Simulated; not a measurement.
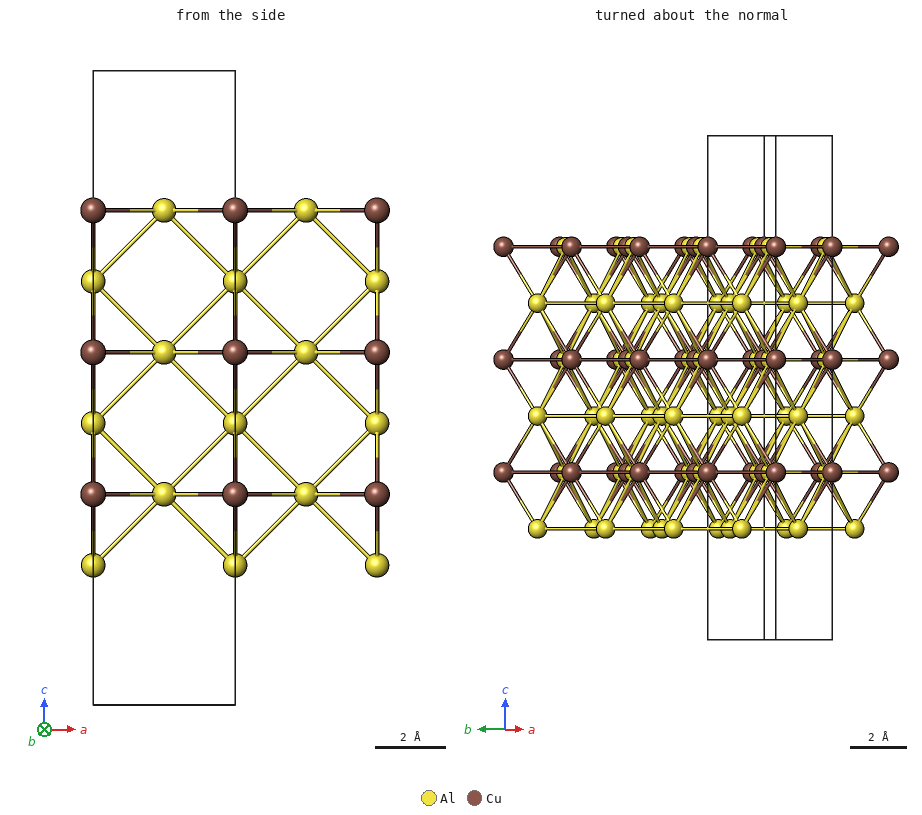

A ball-and-stick picture of a periodic slab, seen from the side and turned about the normal. The surface normal points up in side views; the box is the simulation cell. 2×4 cells are drawn in the plane, with atoms at the edges repeated.

The cell holds 6 Al, 3 Cu.

Which elements lie outermost on each side?

The top face ends in Al and Cu, the bottom face in Al. The faces differ, so the slab can carry a dipole.

Read the thickness off the scale bar.

About 10 Å from the lowest to the highest atom, with about 8 Å of vacuum to the next image.

State the number of planes and their content from above.

Six planes: AlCu / Al / AlCu / Al / AlCu / Al.

The initial geometry was a structure listed in the Materials Project. The crystal was then opened or pressed together across a cut. It went into a calculation with the program.

Cost: the PBEsol single point behind this (9 atoms in its input) took 67 s (wall time) on 2 threads of Intel Xeon at 2.7 GHz, with a peak memory of 1.2 GiB. The host was shared, and the program was a development build.
